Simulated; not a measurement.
Single-point calculation, with input and output: YCuTe2

System: YCuTe2 (P3m1, 4 atoms in the cell).
Method: DFT PBE, scalar-relativistic, plane waves, PAW, no spin polarisation.

The structure derives from a Materials Project entry.

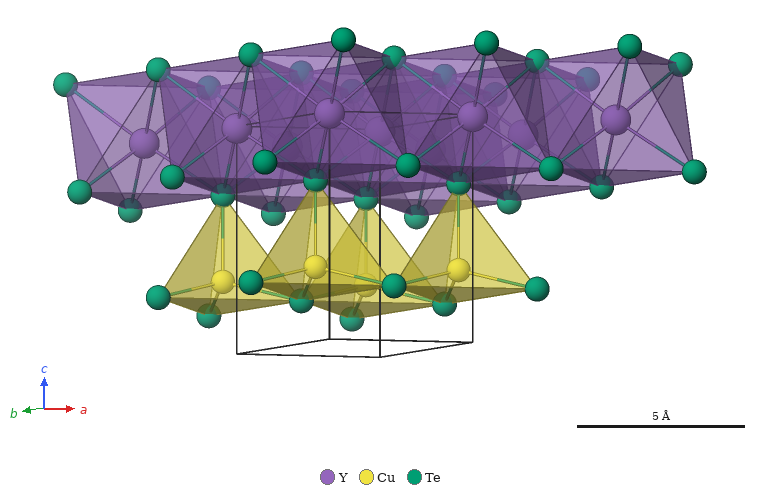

Figure 1. The input geometry (polyhedral view of the cell of the calculation, repeated 2 × 2 × 1, seen at an oblique angle; polyhedra are completed across the faces of the cell).

**Input file**
```yaml
crystal:
  lattice:
    - [4.3582038141, 0.0, 0.0]
    - [-2.1791019071, 3.7743152179, 0.0]
    - [0.0, 0.0, 6.9005690017]
  atoms:
    - { symbol: "Y", position: [0.0, 0.0, 0.990561] }
    - { symbol: Cu, position: [0.33333333, 0.66666667, 0.365326] }
    - { symbol: Te, position: [0.33333333, 0.66666667, 0.745139] }
    - { symbol: Te, position: [0.66666667, 0.33333333, 0.264974] }
basis:
  ecutwfc: 500
  fft_grid_basis: typed
kpoints:
  mp_grid: { grid: [9, 9, 4] }
hamiltonian:
  xc: pbe
scf:
  occupations: { method: gaussian, width: 0.05 }
output:
  forces: true
  stress: true
  eigenvalues: true
  bader: true
  write_density: true
  volumetric_format: npy
  elf: true
```

Hardware: 1 thread of Intel Xeon (Sapphire Rapids), 64 GiB of memory available, shared host.

Run as:
```bash
dft run input.yaml --threads 1 --pin off --max-ram 2560MiB --backend cpu --events-out ev --progress --plain --runs-dir out
```

**The program's output**
```
Engine: dft, x86_64-unknown-linux-gnu
Pseudopotentials: kind: paw
Pseudopotential: Y, paw, valence charge 11, recommended cutoff 420 eV (normal), Y.paw
Pseudopotential: Cu, paw, valence charge 19, recommended cutoff 420 eV (normal), Cu.paw
Pseudopotential: Te, paw, valence charge 16, recommended cutoff 420 eV (normal), Te.paw
Functional definition: PBE
  parameter kappa = 0.804
  parameter beta = 0.06672455060314922
  exchange = pbe_x(kappa = kappa, mu = beta*pi^2/3)
  correlation = pbe_c(beta = beta)
Crystal: 4 atoms, lattice volume = 113.509 Å³
Basis set: ecut = 500 eV, 2863 PW (Γ), exchange–correlation on 64×64×108 points (8 copies of the dense FFT grid, shifted against one another)
Bands: 38, of which v1, the nominal top of the filled ones, is band 31 counted from 1 (30 counted from 0)
Symmetry: 6 space group operations
Space group: P3m1 (ITA 156), of the structure as read, at distance tolerance 4.8e-5 Å
k-points: 43 of 324 (time reversal used)
Non-local potential: Y, projectors of the file, l = 0: 3, l = 1: 2, l = 2: 2, l = 3: 1
Non-local potential: Cu, projectors of the file, l = 0: 3, l = 1: 2, l = 2: 3, l = 3: 1
Non-local potential: Te, projectors of the file, l = 0: 2, l = 1: 2, l = 2: 2, l = 3: 2
PAW form: soft (Blöchl's): semilocal exchange-correlation on the pseudo side does not see the compensation charge
PAW one-centre angular grid: Y, 590 points (default); XC on 64 Gauss nodes
PAW one-centre angular grid: Cu, 590 points (default); XC on 64 Gauss nodes
PAW one-centre angular grid: Te, 590 points (default); XC on 64 Gauss nodes
Initial density: superposition of atomic densities (neutral atoms: chi_scale 0, normalization atom), corrected by the library's trained network
Initial wavefunctions: pseudopotential atomic-orbital guess
Functional: x = pbe(κ = 0.804, μ = 0.2195149727645171), c = pbe(β = 0.06672455060314922)
SCF iter   1: F=—  HF=-24437.353256 eV  |F-HF|=—  |Δ(HF+E_count)|=         —  Δρ=1.00e-3  dr2=7.88e-4  ethr=1.77e-3  ⟨swp⟩=6.6  Hψ=6673  notcnv=0
preconditioner: auto → Resta (q_TF=auto, 2.467 Å⁻¹)  ε∞=7.4  [insulator: Δε(μ)=0.613 eV  Ē_g=7.026 eV  σ=0.050 eV  W_gap=1.00  n_scr=22 (ndim 8)  ℏωp=17.8 eV  f_vac=0.059  D(μ)=0.00/eV (n_scr^D=0)  ε∞_Penn≈7.4]
SCF iter   2: F=—  HF=-24437.353802 eV  |F-HF|=—  |Δ(HF+E_count)|=   5.46e-4  Δρ=6.38e-4  dr2=3.47e-4  ethr=1.27e-6  ⟨swp⟩=3.3  Hψ=3938  notcnv=0  defer=4
SCF iter   3: F=—  HF=-24437.354111 eV  |F-HF|=—  |Δ(HF+E_count)|=   3.09e-4  Δρ=7.48e-4  dr2=4.09e-4  ethr=5.59e-7  ⟨swp⟩=2.0  Hψ=2771  notcnv=0  defer=4
SCF iter   4: F=—  HF=-24437.354051 eV  |F-HF|=—  |Δ(HF+E_count)|=   5.96e-5  Δρ=2.81e-4  dr2=6.52e-5  ethr=5.59e-7  ⟨swp⟩=2.0  Hψ=2900  notcnv=0  defer=4
SCF iter   5: F=—  HF=-24437.354040 eV  |F-HF|=—  |Δ(HF+E_count)|=   1.19e-5  Δρ=5.34e-5  dr2=3.92e-6  ethr=1.05e-7  ⟨swp⟩=2.0  Hψ=1994  notcnv=0  defer=4
SCF iter   6: F=—  HF=-24437.354042 eV  |F-HF|=—  |Δ(HF+E_count)|=   2.26e-6  Δρ=2.05e-5  dr2=5.55e-7  ethr=6.33e-9  ⟨swp⟩=2.0  Hψ=2083  notcnv=0  defer=4
SCF iter   7: F=-24437.354042 eV  HF=-24437.354042 eV  |F-HF|=2.92e-8  |Δ(HF+E_count)|=   2.24e-7  Δρ=5.33e-6  dr2=4.12e-8  ethr=1.61e-10  ⟨swp⟩=7.3  Hψ=7622  notcnv=0
SCF 1 converged in 7 iterations: F = -24437.354042 eV  dr2 = 4.12e-8
  greatest PAW one-centre occupation: 1.000 electrons in one spin orbital (limit 2), on the Cu atom at site 1 (counted from 0), in its partial waves of l = 0
```

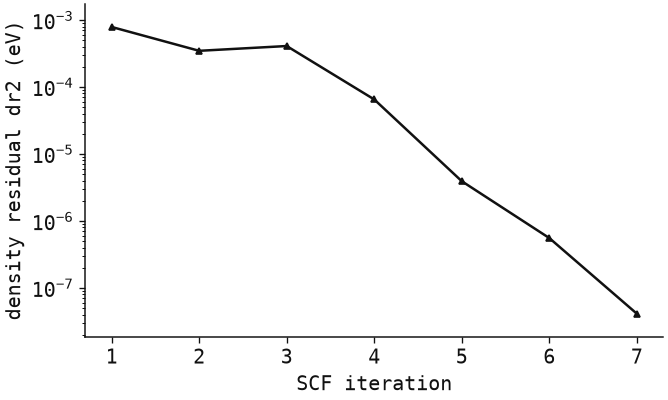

Figure 2. Convergence of the self-consistent field: density residual dr2 against the SCF iteration. The residual falls almost steadily, with no more than small rises.

```
SCF converged after 7 iterations
Free energy (F): -24437.354042 eV
Harris-Foulkes:  -24437.354042 eV  (|F-HF|=2.92e-8)
Internal energy: -24437.354042 eV  (E = F + TS)
E sigma→0 (E₀):  -24437.354042 eV
Fermi energy:    9.823693 eV
--- Per-component energies (eV) ---
  E_band       = -1114.037174
  E_kinetic    = 966.701943
  E_local      = -9360.890650  (includes V_loc(G=0)·N_el)
  E_nonlocal   = -171.280832
  E_hartree    = 4628.062445
  E_xc         = -511.099888
  E_vxc        = -522.536902  (∫ρ·V_xc dr)
  E_paw        = -13822.304127  (= ΣΔE_a)
  E_vpaw       = -1282.148871  (= ΣTr[D̂ρ^β])
  E_aug_tail   = 0.000088  (compensation charges beyond the density's cutoff)
  E_ewald      = -6166.543021
  E_smearing   = -0.000000  (= −TS)
  E_closure    = -0.000000  (closes the sum)
  Σ components = -24437.354042   (vs F -24437.354042, Δ=0.00e0)
--- Forces (eV/Å), atoms counted from 1 ---
  atom   1  Y      0.00000000    -0.00000000     0.00808210
  atom   2  Cu    -0.00000000    -0.00000000    -0.04221907
  atom   3  Te     0.00000000    -0.00000000    -0.01272396
  atom   4  Te     0.00000000     0.00000000     0.04682762
  max |Σ_I F_I| component: 3.33e-5 eV/Å
--- Stress (GPa, compression-positive) ---
        0.264728       0.000000      -0.000000
        0.000000       0.264728       0.000000
       -0.000000       0.000000       0.397167
  P = ⅓ Tr σ = 0.3089 GPa (3.089 kbar)
--- Band table (eV; the first three rows and the last of 43) ---
  k-point 0: bands = ["-102.8009", "-60.2083", "-60.2083", "-60.1727", "-33.7539", "-27.4400", "-27.4400", "-27.3903", "-27.3903", "-27.3730", "-26.6459", "-26.6341", "-26.6341", "-26.5958", "-26.5958", "-13.7775", "-13.7038", "-13.7038", "-2.6285", "-1.1333", "4.6127", "5.7202", "5.7202", "6.5382", "6.8717", "6.8717", "7.8023", "7.8023", "9.5013", "9.5013", "9.5223", "10.7814", "11.0266", "11.0266", "11.0355", "12.4138", "12.4138", "13.0440"]
  k-point 1: bands = ["-102.8009", "-60.2083", "-60.2083", "-60.1727", "-33.7539", "-27.4400", "-27.4400", "-27.3903", "-27.3903", "-27.3730", "-26.6459", "-26.6341", "-26.6341", "-26.5958", "-26.5958", "-13.7777", "-13.7038", "-13.7038", "-2.5590", "-1.2626", "4.9498", "5.7188", "5.7188", "6.4775", "6.8593", "6.8593", "7.9204", "7.9204", "8.6369", "9.2467", "9.2467", "10.7356", "10.9983", "10.9983", "11.8191", "12.8369", "12.8369", "13.6309"]
  k-point 2: bands = ["-102.8009", "-60.2083", "-60.2083", "-60.1727", "-33.7539", "-27.4400", "-27.4400", "-27.3903", "-27.3903", "-27.3730", "-26.6458", "-26.6341", "-26.6341", "-26.5958", "-26.5958", "-13.7778", "-13.7038", "-13.7038", "-2.4756", "-1.4029", "5.4365", "5.7175", "5.7175", "6.3015", "6.8477", "6.8477", "7.9936", "8.0806", "8.0806", "8.9722", "8.9722", "10.7126", "10.9706", "10.9706", "12.3398", "13.4003", "13.4003", "14.3230"]
  k-point 42: bands = ["-102.8009", "-60.2083", "-60.2083", "-60.1727", "-33.7506", "-27.4394", "-27.4392", "-27.3906", "-27.3902", "-27.3721", "-26.6451", "-26.6345", "-26.6336", "-26.5949", "-26.5948", "-13.7633", "-13.7577", "-13.7519", "-1.7956", "-0.9193", "4.2346", "5.1108", "5.8383", "6.2447", "6.6835", "6.8097", "6.8751", "7.1937", "7.5038", "7.9032", "8.0632", "11.0953", "11.6146", "11.8318", "13.0463", "13.8934", "14.5220", "14.5890"]
--- Bader charges: 4 sites ---
  site symbol  charge [e]  shift [e]
     0      Y      1.7282     0.0000
     1     Cu      0.1523     0.0039
     2     Te     -1.0156     0.0010
     3     Te     -0.8648     0.0029
  estimated error of the sums over rays = 5.6e-4 e
```

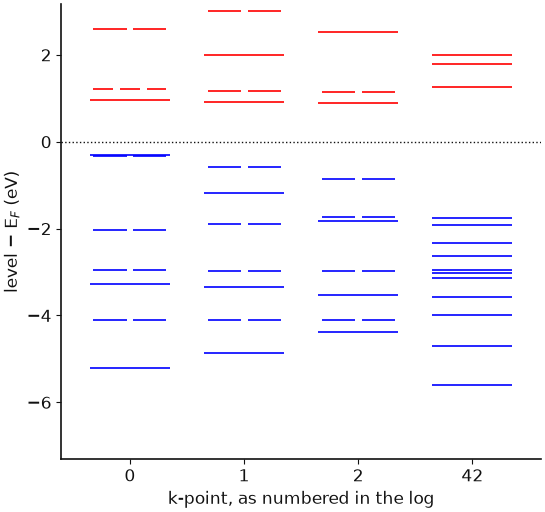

Figure 3. Kohn–Sham levels near the Fermi level (dotted) at the few k-points that the log prints; levels within 0.02 eV of each other stand side by side. Among these points the highest filled and lowest empty levels are 1.19 eV apart; the gap on the full mesh, 0.61 eV, has an edge at a point that isn't printed.

**Summary**

```csv
quantity,value
outcome,converged
space group (tolerance 0.01 Å),P3m1 (156)
electrons treated,62
free energy,−24437.3540 eV
Fermi energy,9.824 eV
gap on the k-point mesh,0.61 eV
pressure,0.31 GPa
largest force (length of the vector),0.047 eV/Å
wall time,57 s
peak memory,0.54 GiB
```
